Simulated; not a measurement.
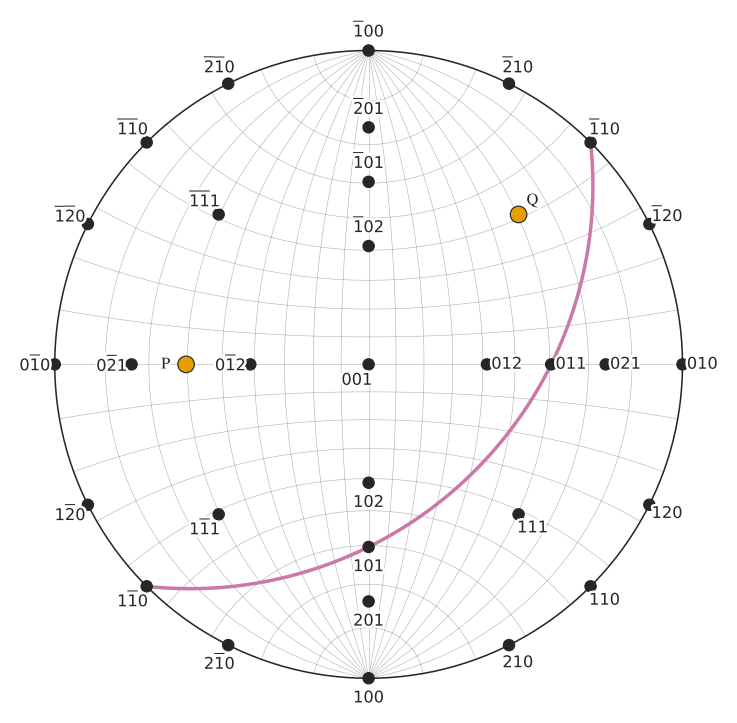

For AlTlF4, a calculation's input that goes back to an entry of the Crystallography Open Database (an earlier step may have relaxed or displaced it): stereographic projection of plane normals (upper hemisphere) centred on (0 0 1). All values are computed from the atomic coordinates in the standard setting (tolerance 0.002 Å).

a = 3.649 Å, b = 3.649 Å, c = 6.414 Å, α = 90.00°, β = 90.00°, γ = 90.00°.

Q: Index the poles marked P, Q.

A: P is (0 −1 1), 60.4° from the centre; Q is (−1 1 1), 68.1° from the centre.

Q: Which zone does the coloured great circle trace?

A: The zone [1 1 −1]: its poles satisfy h + k − l = 0.

Q: What is the angle between the normals of (−2 1 0) and (1 2 0), and what are their d_hkl = 1/|g|?

A: 90.0°; d = 1.632 Å and 1.632 Å.

The PBEsol single point behind this (18 atoms in its input) needed 2.1 s of wall time on 4 threads of Arm Neoverse V2. The host was shared with other jobs. The program was a development build.
